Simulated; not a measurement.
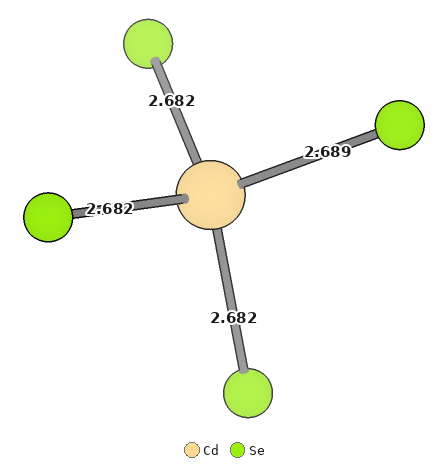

The surroundings of site Cd1 (at 0.333, 0.667, 0.005) in CdSe (P6_3mc), with bond lengths in Å.

The cell is taken from the geometry relaxed with the program, DFT PBE, scalar-relativistic, plane waves, PAW.

```
Cd Se
1.0
     4.38338    0.00000    0.00000
    -2.19169    3.79612    0.00000
     0.00000    0.00000    7.15355
Cd Se
2 2
Direct
  0.33333 0.66667 0.00458
  0.66667 0.33333 0.50458
  0.33333 0.66667 0.38042
  0.66667 0.33333 0.88042
```

Bond valence s = exp((R0 − d)/b), R0 fitted to published crystal structures with b = 0.37 Å; R0 in Å: Cd2+–Se 2.372.

Calculate the bond-valence sum of Cd1 from the bonds drawn.

Answer. 3 × 0.433 + 1 × 0.425 = 1.72 v.u., against a formal valence of 2: underbonded (bonds long for this ion) by 0.28.

And over the whole structure?

Answer.
```
site              x, y, z  formal valence  bond-valence sum  difference
 Cd1  0.333, 0.667, 0.005              +2              1.73       -0.27
 Se1  0.333, 0.667, 0.380              −2              1.73       -0.27
```

These sums include all anions within 5 Å. The global instability index (root mean square of the differences over all atoms) is 0.27 v.u.: above 0.2, which by the usual rule of thumb marks a strained structure, or a parameter that doesn't suit the bond. Cells relaxed with PBE tend to have slightly long bonds, which would lower such sums; a cell held at other lengths needn't follow.

Timing: a run of the PBE cell relaxation behind this (4 atoms in its input) took 77 s (wall time) on one thread of Arm Neoverse V2, with a peak memory of 0.54 GiB. The command was `dft run input.yaml --threads 1 --pin off --max-ram 2560MiB --backend cpu --events-out ev --progress --plain --runs-dir out`. The host was shared, so the time is rough. The program was a development build.
